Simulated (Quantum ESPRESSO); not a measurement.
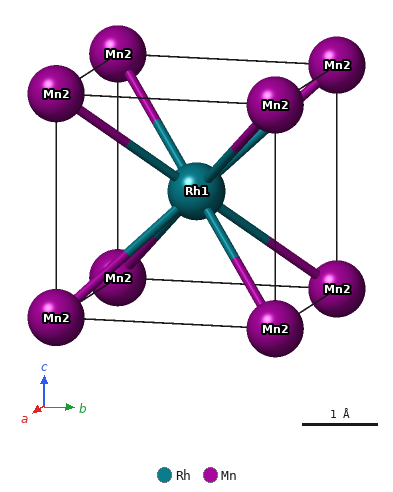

Fig. 1: The input geometry (ball-and-stick view of the cell of the calculation, seen slightly off an axis; atoms are numbered from 1 in the order of the input). An atom can appear more than once, as a periodic image. Near neighbours in the periodic cell (some may lie outside the picture): Rh has 8 Mn at 2.64 Å; Mn has 8 Rh at 2.64 Å.

MnRh: relaxation of cell and atoms (part 1 of 3)

- system: MnRh (Pm-3m, 2 atoms in the cell)
- method: Kohn-Sham DFT of a periodic cell, PBEsol, GBRV 1.5 PBEsol, spin-polarised (Quantum ESPRESSO 7.5)

The structure derives from an entry of the Crystallography Open Database.

### Log
```
This program is part of the open-source Quantum ESPRESSO suite
     for quantum simulation of materials; please cite
         "P. Giannozzi et al., J. Phys.:Condens. Matter 21 395502 (2009);
         "P. Giannozzi et al., J. Phys.:Condens. Matter 29 465901 (2017);
         "P. Giannozzi et al., J. Chem. Phys. 152 154105 (2020);
          URL
     in publications or presentations arising from this work. More details at

     Message from routine setup:
     using ibrav=0 with symmetry is DISCOURAGED, use correct ibrav instead

     K-points division:     npool     =       2
     Subspace diagonalization in iterative solution of the eigenvalue problem:
     a serial algorithm will be used

     G-vector sticks info
     --------------------
     sticks:   dense  smooth     PW     G-vecs:    dense   smooth      PW
     Sum        1093     553    177                27081     9771    1743

     Using Slab Decomposition

     bravais-lattice index     =            0
     lattice parameter (alat)  =       5.7523  a.u.
     unit-cell volume          =     190.3402 (a.u.)^3
     number of atoms/cell      =            2
     number of atomic types    =            2
     number of electrons       =        30.00
     number of Kohn-Sham states=           25
     kinetic-energy cutoff     =      52.0000  Ry
     charge density cutoff     =     414.0000  Ry
     scf convergence threshold =      4.0E-10
     mixing beta               =       0.3000
     number of iterations used =            8  plain     mixing
     energy convergence thresh.=      1.0E-05
     force convergence thresh. =      4.0E-04
     press convergence thresh. =      3.0E-01
     Exchange-correlation= SLA  PW   PSX  PSC
                           (   1   4  10   8   0   0   0)
     nstep                     =           40

     celldm(1)=   5.752326  celldm(2)=   0.000000  celldm(3)=   0.000000
     celldm(4)=   0.000000  celldm(5)=   0.000000  celldm(6)=   0.000000

     crystal axes: (cart. coord. in units of alat)
               a(1) = (   1.000000   0.000000   0.000000 )
               a(2) = (   0.000000   1.000000   0.000000 )
               a(3) = (   0.000000   0.000000   1.000000 )

     reciprocal axes: (cart. coord. in units 2 pi/alat)
               b(1) = (  1.000000  0.000000  0.000000 )
               b(2) = (  0.000000  1.000000  0.000000 )
               b(3) = (  0.000000  0.000000  1.000000 )

     PseudoPot. # 1 for Rh read from file:
     rh_pbesol_v1.4.uspp.F.UPF
     Pseudo is Ultrasoft + core correction, Zval = 15.0
     Generated by new atomic code, or converted to UPF format
     Using radial grid of  969 points,  7 beta functions with:
                l(1) =   0
                l(2) =   0
                l(3) =   1
                l(4) =   1
                l(5) =   2
                l(6) =   2
                l(7) =   2
     Q(r) pseudized with  8 coefficients,  rinner =    1.200   1.200   1.200
                                                       1.200   1.200

     PseudoPot. # 2 for Mn read from file:
     mn_pbesol_v1.5.uspp.F.UPF
     Pseudo is Ultrasoft + core correction, Zval = 15.0
     Generated by new atomic code, or converted to UPF format
     Using radial grid of  859 points,  6 beta functions with:
                l(1) =   0
                l(2) =   0
                l(3) =   1
                l(4) =   1
                l(5) =   2
                l(6) =   2
     Q(r) pseudized with  8 coefficients,  rinner =    0.950   0.950   0.950
                                                       0.950   0.950

     atomic species   valence    mass     pseudopotential
     Rh               15.00   102.90550     Rh( 1.00)
     Mn               15.00    54.93800     Mn( 1.00)

     Starting magnetic structure
     atomic species   magnetization
     Rh              0.040
     Mn              0.267

     48 Sym. Ops., with inversion, found

   Cartesian axes

     site n.     atom                  positions (alat units)
         1        Rh     tau(   1) = (   0.5000000   0.5000000   0.5000000  )
         2        Mn     tau(   2) = (   0.0000000   0.0000000   0.0000000  )

     number of k points=    35  Fermi-Dirac smearing, width (Ry)=  0.0037
                       cart. coord. in units 2pi/alat
        k(    1) = (   0.0000000   0.0000000   0.0000000), wk =   0.0013717
        k(    2) = (   0.0000000   0.0000000   0.1111111), wk =   0.0082305
        k(    3) = (   0.0000000   0.0000000   0.2222222), wk =   0.0082305
        k(    4) = (   0.0000000   0.0000000   0.3333333), wk =   0.0082305
        k(    5) = (   0.0000000   0.0000000   0.4444444), wk =   0.0082305
        k(    6) = (   0.0000000   0.1111111   0.1111111), wk =   0.0164609
        k(    7) = (   0.0000000   0.1111111   0.2222222), wk =   0.0329218
        k(    8) = (   0.0000000   0.1111111   0.3333333), wk =   0.0329218
        k(    9) = (   0.0000000   0.1111111   0.4444444), wk =   0.0329218
        k(   10) = (   0.0000000   0.2222222   0.2222222), wk =   0.0164609
        k(   11) = (   0.0000000   0.2222222   0.3333333), wk =   0.0329218
        k(   12) = (   0.0000000   0.2222222   0.4444444), wk =   0.0329218
        k(   13) = (   0.0000000   0.3333333   0.3333333), wk =   0.0164609
        k(   14) = (   0.0000000   0.3333333   0.4444444), wk =   0.0329218
        k(   15) = (   0.0000000   0.4444444   0.4444444), wk =   0.0164609
        k(   16) = (   0.1111111   0.1111111   0.1111111), wk =   0.0109739
        k(   17) = (   0.1111111   0.1111111   0.2222222), wk =   0.0329218
        k(   18) = (   0.1111111   0.1111111   0.3333333), wk =   0.0329218
        k(   19) = (   0.1111111   0.1111111   0.4444444), wk =   0.0329218
        k(   20) = (   0.1111111   0.2222222   0.2222222), wk =   0.0329218
        k(   21) = (   0.1111111   0.2222222   0.3333333), wk =   0.0658436
        k(   22) = (   0.1111111   0.2222222   0.4444444), wk =   0.0658436
        k(   23) = (   0.1111111   0.3333333   0.3333333), wk =   0.0329218
        k(   24) = (   0.1111111   0.3333333   0.4444444), wk =   0.0658436
        k(   25) = (   0.1111111   0.4444444   0.4444444), wk =   0.0329218
        k(   26) = (   0.2222222   0.2222222   0.2222222), wk =   0.0109739
        k(   27) = (   0.2222222   0.2222222   0.3333333), wk =   0.0329218
        k(   28) = (   0.2222222   0.2222222   0.4444444), wk =   0.0329218
        k(   29) = (   0.2222222   0.3333333   0.3333333), wk =   0.0329218
        k(   30) = (   0.2222222   0.3333333   0.4444444), wk =   0.0658436
        k(   31) = (   0.2222222   0.4444444   0.4444444), wk =   0.0329218
        k(   32) = (   0.3333333   0.3333333   0.3333333), wk =   0.0109739
        k(   33) = (   0.3333333   0.3333333   0.4444444), wk =   0.0329218
        k(   34) = (   0.3333333   0.4444444   0.4444444), wk =   0.0329218
        k(   35) = (   0.4444444   0.4444444   0.4444444), wk =   0.0109739

     Dense  grid:    27081 G-vectors     FFT dimensions: (  40,  40,  40)

     Smooth grid:     9771 G-vectors     FFT dimensions: (  27,  27,  27)

     Check: negative core charge=   -0.000022
     Generating pointlists ...
     new r_m :   0.3572 (alat units)  2.0549 (a.u.) for type    1
     new r_m :   0.3572 (alat units)  2.0549 (a.u.) for type    2

     Initial potential from superposition of free atoms

     starting charge      28.9998, renormalised to      30.0000

     negative rho (up, down):  2.712E-02 2.513E-02
     Starting wfcs are   25 randomized atomic wfcs

     Self-consistent Calculation

     iteration #  1     ecut=    52.00 Ry     beta= 0.30
     Davidson diagonalization with overlap
     ethr =  1.00E-02,  avg # of iterations =  3.8

     negative rho (up, down):  2.682E-02 2.631E-02

     total energy              =    -381.89412602 Ry
     estimated scf accuracy    <       1.94305597 Ry

     total magnetization       =     3.68 Bohr mag/cell
     absolute magnetization    =     3.68 Bohr mag/cell

     iteration #  2     ecut=    52.00 Ry     beta= 0.30
     Davidson diagonalization with overlap
     ethr =  6.48E-03,  avg # of iterations =  1.9

     negative rho (up, down):  2.720E-02 2.716E-02

     total energy              =    -381.79099639 Ry
     estimated scf accuracy    <       2.86631699 Ry

     total magnetization       =     3.13 Bohr mag/cell
     absolute magnetization    =     3.14 Bohr mag/cell

     iteration #  3     ecut=    52.00 Ry     beta= 0.30
     Davidson diagonalization with overlap
     ethr =  6.48E-03,  avg # of iterations =  1.0

     negative rho (up, down):  2.676E-02 2.743E-02

     total energy              =    -382.20499492 Ry
     estimated scf accuracy    <       0.78296072 Ry

     total magnetization       =     3.91 Bohr mag/cell
     absolute magnetization    =     3.92 Bohr mag/cell

     iteration #  4     ecut=    52.00 Ry     beta= 0.30
     Davidson diagonalization with overlap
     ethr =  2.61E-03,  avg # of iterations =  1.3

     negative rho (up, down):  2.638E-02 2.761E-02

     total energy              =    -382.24554555 Ry
     estimated scf accuracy    <       0.04189743 Ry

     total magnetization       =     4.08 Bohr mag/cell
     absolute magnetization    =     4.10 Bohr mag/cell

     iteration #  5     ecut=    52.00 Ry     beta= 0.30
     Davidson diagonalization with overlap
     ethr =  1.40E-04,  avg # of iterations =  1.5

     negative rho (up, down):  2.550E-02 2.825E-02

     total energy              =    -382.25019412 Ry
     estimated scf accuracy    <       0.00408903 Ry

     total magnetization       =     4.08 Bohr mag/cell
     absolute magnetization    =     4.10 Bohr mag/cell

     iteration #  6     ecut=    52.00 Ry     beta= 0.30
     Davidson diagonalization with overlap
     ethr =  1.36E-05,  avg # of iterations =  2.1

     negative rho (up, down):  2.540E-02 2.834E-02

     total energy              =    -382.25065521 Ry
     estimated scf accuracy    <       0.00058183 Ry

     total magnetization       =     4.09 Bohr mag/cell
     absolute magnetization    =     4.12 Bohr mag/cell

     iteration #  7     ecut=    52.00 Ry     beta= 0.30
     Davidson diagonalization with overlap
     ethr =  1.94E-06,  avg # of iterations =  2.7

     negative rho (up, down):  2.537E-02 2.839E-02

     total energy              =    -382.25074137 Ry
     estimated scf accuracy    <       0.00003962 Ry

     total magnetization       =     4.08 Bohr mag/cell
     absolute magnetization    =     4.13 Bohr mag/cell

     iteration #  8     ecut=    52.00 Ry     beta= 0.30
     Davidson diagonalization with overlap
     ethr =  1.32E-07,  avg # of iterations =  2.0

     negative rho (up, down):  2.537E-02 2.838E-02

     total energy              =    -382.25075332 Ry
     estimated scf accuracy    <       0.00004382 Ry

     total magnetization       =     4.09 Bohr mag/cell
     absolute magnetization    =     4.13 Bohr mag/cell

     iteration #  9     ecut=    52.00 Ry     beta= 0.30
     Davidson diagonalization with overlap
     ethr =  1.32E-07,  avg # of iterations =  1.0

     negative rho (up, down):  2.537E-02 2.837E-02

     total energy              =    -382.25075553 Ry
     estimated scf accuracy    <       0.00001000 Ry

     total magnetization       =     4.08 Bohr mag/cell
     absolute magnetization    =     4.13 Bohr mag/cell

     iteration # 10     ecut=    52.00 Ry     beta= 0.30
     Davidson diagonalization with overlap
     ethr =  3.33E-08,  avg # of iterations =  1.1

     negative rho (up, down):  2.537E-02 2.837E-02

     total energy              =    -382.25075694 Ry
     estimated scf accuracy    <       0.00000015 Ry

     total magnetization       =     4.08 Bohr mag/cell
     absolute magnetization    =     4.13 Bohr mag/cell

[... 50 further cycles ...]
     iteration #  7     ecut=    52.00 Ry     beta= 0.30
     Davidson diagonalization with overlap
     ethr =  5.83E-07,  avg # of iterations =  2.3

     negative rho (up, down):  2.642E-02 2.871E-02

     total energy              =    -382.24543878 Ry
     estimated scf accuracy    <       0.00022263 Ry

     total magnetization       =     3.93 Bohr mag/cell
     absolute magnetization    =     3.95 Bohr mag/cell

     iteration #  8     ecut=    52.00 Ry     beta= 0.30
     Davidson diagonalization with overlap
     ethr =  5.83E-07,  avg # of iterations =  1.1

     negative rho (up, down):  2.642E-02 2.871E-02

     total energy              =    -382.24545660 Ry
     estimated scf accuracy    <       0.00002648 Ry

     total magnetization       =     3.93 Bohr mag/cell
     absolute magnetization    =     3.96 Bohr mag/cell

     iteration #  9     ecut=    52.00 Ry     beta= 0.30
     Davidson diagonalization with overlap
     ethr =  8.83E-08,  avg # of iterations =  1.3

     negative rho (up, down):  2.642E-02 2.870E-02

     total energy              =    -382.24546061 Ry
     estimated scf accuracy    <       0.00000378 Ry

     total magnetization       =     3.93 Bohr mag/cell
     absolute magnetization    =     3.96 Bohr mag/cell

     iteration # 10     ecut=    52.00 Ry     beta= 0.30
     Davidson diagonalization with overlap
     ethr =  1.26E-08,  avg # of iterations =  1.7

     negative rho (up, down):  2.642E-02 2.870E-02

     total energy              =    -382.24546116 Ry
     estimated scf accuracy    <       0.00000031 Ry

     total magnetization       =     3.93 Bohr mag/cell
     absolute magnetization    =     3.96 Bohr mag/cell

     iteration # 11     ecut=    52.00 Ry     beta= 0.30
     Davidson diagonalization with overlap
     ethr =  1.03E-09,  avg # of iterations =  1.4

     negative rho (up, down):  2.643E-02 2.870E-02

     total energy              =    -382.24546121 Ry
     estimated scf accuracy    <       0.00000015 Ry

     total magnetization       =     3.93 Bohr mag/cell
     absolute magnetization    =     3.96 Bohr mag/cell

     iteration # 12     ecut=    52.00 Ry     beta= 0.30
     Davidson diagonalization with overlap
     ethr =  5.02E-10,  avg # of iterations =  1.2

     negative rho (up, down):  2.643E-02 2.870E-02

     total energy              =    -382.24546124 Ry
     estimated scf accuracy    <          1.5E-09 Ry

     total magnetization       =     3.93 Bohr mag/cell
     absolute magnetization    =     3.96 Bohr mag/cell

     iteration # 13     ecut=    52.00 Ry     beta= 0.30
     Davidson diagonalization with overlap
     ethr =  4.88E-12,  avg # of iterations =  3.0

     negative rho (up, down):  2.643E-02 2.870E-02

     total energy              =    -382.24546125 Ry
     estimated scf accuracy    <          8.3E-10 Ry

     total magnetization       =     3.93 Bohr mag/cell
     absolute magnetization    =     3.96 Bohr mag/cell

     iteration # 14     ecut=    52.00 Ry     beta= 0.30
     Davidson diagonalization with overlap
     ethr =  2.75E-12,  avg # of iterations =  1.6

     negative rho (up, down):  2.643E-02 2.870E-02
```

The PBEsol cell relaxation behind this (2 atoms in its input) took 2.3 min (wall time) on 2 MPI ranks of Arm Neoverse V1. Launch command: `OMP_NUM_THREADS=1 mpirun -n 2 pw.x -nk 2 -in pw.in > pw.out`. The host was shared with other jobs.
